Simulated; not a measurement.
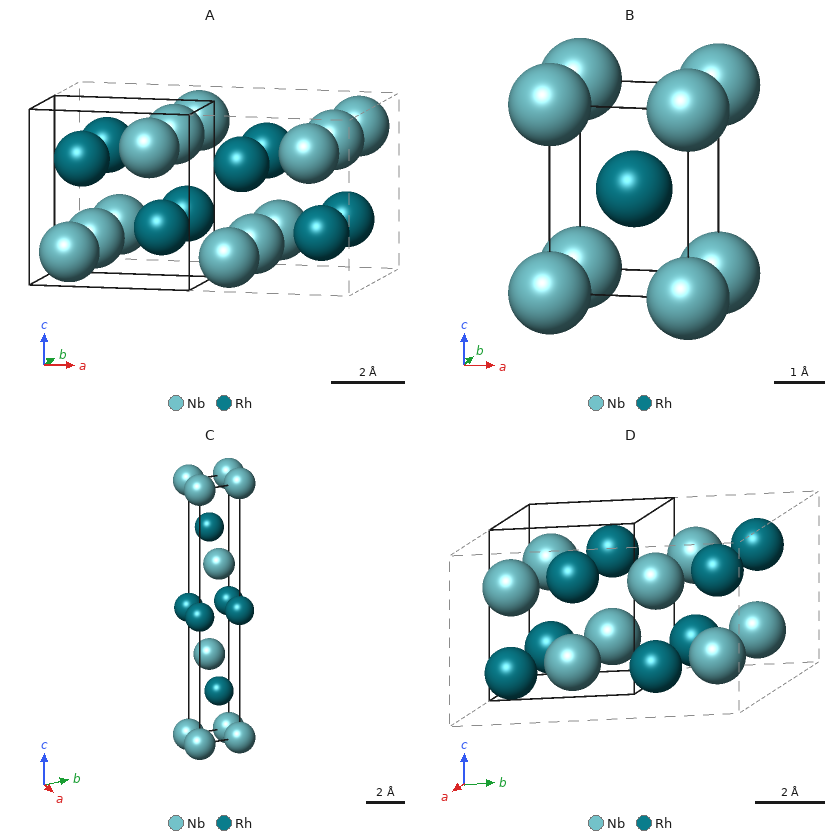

Four structures of NbRh, each relaxed to rest (conventional cells in solid outline, small ones repeated, each panel with its own scale). Method: DFT PBE, scalar-relativistic, plane waves, PAW, without spin polarisation.

> Give the type and space group of each panel.

A: 4 atoms a cell on a primitive orthorhombic lattice, Pmma; B: CuAu (L1₀) type, P4/mmm; C: 6 atoms a cell on a rhombohedral (trigonal R) lattice, R-3m; D: 4 atoms a cell on a primitive hexagonal lattice, P6_3/mmc.

> Which of these is lowest in energy, and how far above it do the others lie?

B, then A (+22 meV/atom), C (+244 meV/atom) and D (+800 meV/atom), energies at zero smearing.

> Collect the results in a table.

| panel | structure | E − E(lowest) (meV/atom) | volume (Å³/atom) | gap (eV) |
| --- | --- | --- | --- | --- |
| B | P4/mmm | 0 | 15.9 | metal |
| A | Pmma | 22 | 15.9 | metal |
| C | R-3m | 244 | 16.0 | metal |
| D | P6_3/mmc | 800 | 21.4 | metal |

Some of these may be structure types tried for this composition rather than known phases, and the most stable form need not be among them. Gaps are taken on the k-mesh, the band path or extra points of each run.

Time and hardware: 4 timed runs behind this (PBE cell relaxation; inputs of 2 to 4 atoms) took 5.6 s to 6.9 min of wall time each, on 1 to 8 threads of various AMD EPYC and Arm Neoverse processors. The hosts were shared, so the times are rough. The program was a development build.
